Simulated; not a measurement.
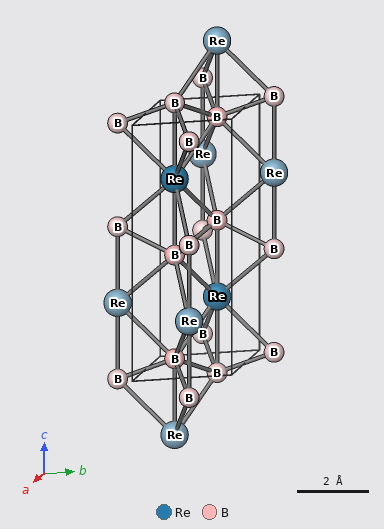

Ball-and-stick representation of a periodic structure, projected slightly off an axis. The conventional unit cell is drawn as a box. The bonded neighbours beyond the faces are included, in fainter colours.

ReB2, space group P6_3/mmc (No. 194), a = 2.909 Å, b = 2.909 Å, c = 7.499 Å, α = 90.00°, β = 90.00°, γ = 120.00°. The starting point was a structure as deposited in the Crystallography Open Database. Earlier steps of the study, as a rule a relaxation of our own, may have changed the cell and positions, so they can lie some per cent off the listed ones. It went into a calculation with the program.

This one geometry was computed with an electronic-structure code (DFT, plane waves, PAW) at five levels of theory: r2SCAN, PBEsol, LDA, PBE and PBE with spin-orbit coupling.

Question: Which level gives the highest pressure at this volume, and what does that say about its equilibrium volume?

Answer: Highest: PBE (0.0 GPa) and PBE with spin-orbit coupling (-0.2 GPa), which points to the largest equilibrium volume. Lowest, with the smallest volume: LDA (-12.5 GPa). Levels within 0.5 GPa of each other can't be told apart.

Question: How does the band gap change with the level of theory?

Answer: All levels give a metal.

Question: Collect the results in a table.

Answer:
| level | cutoff (eV) | k-mesh of the run's cell | gap (eV) | pressure (GPa) |
| --- | --- | --- | --- | --- |
| r2SCAN | 500 | 12×12×4 | metal | -3.6 |
| PBEsol | 420 | 12×12×4 | metal | -6.6 |
| LDA | 420 | 12×12×4 | metal | -12.5 |
| PBE | 420 | 12×12×4 | metal | 0.0 |
| PBE with spin-orbit coupling | 420 | 12×12×4 | metal | -0.2 |

Gaps are taken on the k-mesh, the band path or extra points of each run.

Wall-clock times with 6 atoms in the input: LDA single point, 1.4 s; PBEsol single point, 1.4 s; r2SCAN single point, 3.1 s; PBE single point with spin-orbit coupling, 13 s; PBE single point, 21 s. They ran on 4 threads of Arm Neoverse V2. Launch command: `dft run input.yaml --threads 4 --pin off --max-ram 7168MiB --backend cpu --events-out ev --progress --plain --runs-dir out`. Each time covers all that its run computed. The hosts were shared with other jobs. The program was a development build.
